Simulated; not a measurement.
This input was run:

```yaml
crystal:
  lattice:
    - [3.639, 0.0, 0.0]
    - [-1.8195, 3.1514664444, 0.0]
    - [0.0, 0.0, 5.868]
  atoms:
    - { symbol: Sn, position: [0.0, 0.0, 0.0] }
    - { symbol: S, position: [0.6666666667, 0.3333333333, 0.75] }
    - { symbol: S, position: [0.3333333333, 0.6666666667, 0.25] }
hamiltonian:
  xc: r2scan
  pseudopotentials: { kind: paw }
kpoints:
  mp_grid: { grid: [8, 8, 5] }
  band_path:
    path:
      - [[0.0, 0.0, 0.0], [0.5, 0.0, 0.0], [0.3333333333, 0.3333333333, 0.0], [0.0, 0.0, 0.0], [0.0, 0.0, 0.5], [0.5, 0.0, 0.5], [0.3333333333, 0.3333333333, 0.5], [0.0, 0.0, 0.5]]
      - [[0.5, 0.0, 0.5], [0.5, 0.0, 0.0]]
      - [[0.3333333333, 0.3333333333, 0.0], [0.3333333333, 0.3333333333, 0.5]]
    npoints: 14
scf:
  occupations: { method: fermi_dirac, width: 0.05 }
  n_extra_bands: 7
output:
  forces: true
  stress: true
  eigenvalues: true
  fatbands: false
```

System: CdI2-type SnS₂, space group P-3m1, 3 atoms in the cell.

Method: r2SCAN, built-in PAW, no spin polarisation, no spin-orbit coupling, 8×8×5 k mesh, 500 eV cutoff.

What will the band structure and density of states look like? The path is Γ–M–K–Γ–A–L–H–A|L–M|K–H.

The bands leave a gap. The gap along this path is 1.74 eV and indirect, from the valence-band top between K and Γ to the conduction-band bottom between L and M; the smallest direct gap is 2.28 eV, between L and M. At L the lowest conduction band lies only 0.07 eV higher. At Γ the top valence band lies only 0.01 eV lower. The top valence band spans 1.5 eV and the lowest conduction band 1.8 eV. The direct gaps are 2.50 eV at L, 3.82 eV at A and 2.34 eV at M. Within the window shown, the tallest peak of the filled states lies 0.6 eV under the valence-band top, at about 3.6 states per eV and cell.

Spin-orbit coupling is left out, which matters for Sn. The PAW data sets were made with another functional. LDA, GGA and most meta-GGA functionals understate gaps.

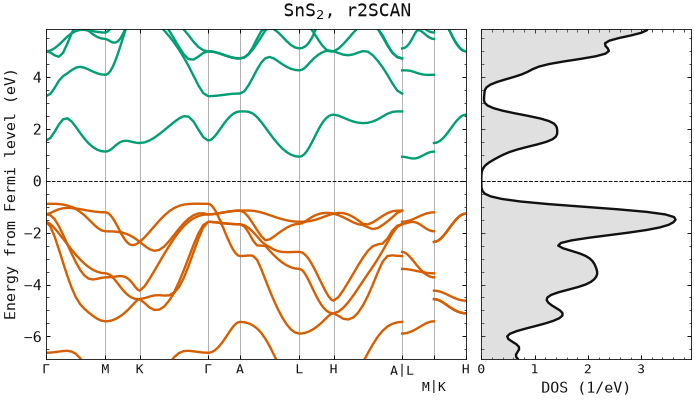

Band structure and density of states. Energies are counted from the Fermi level. The DOS curve is built from the levels of the k mesh with Gaussians 0.55 eV wide, which also blur the band edges; ripples of that width can come from the mesh.

Timing: a run of the r2SCAN band structure behind this (3 atoms in its input) needed 5.4 s on 2 threads of Intel Xeon 6975P-C (Granite Rapids). Launch command: `dft run input.yaml --threads 2 --pin off --max-ram 5120MiB --backend cpu --events-out ev --progress --plain --runs-dir out`. The host was shared, so the time is rough. The program was a development build.
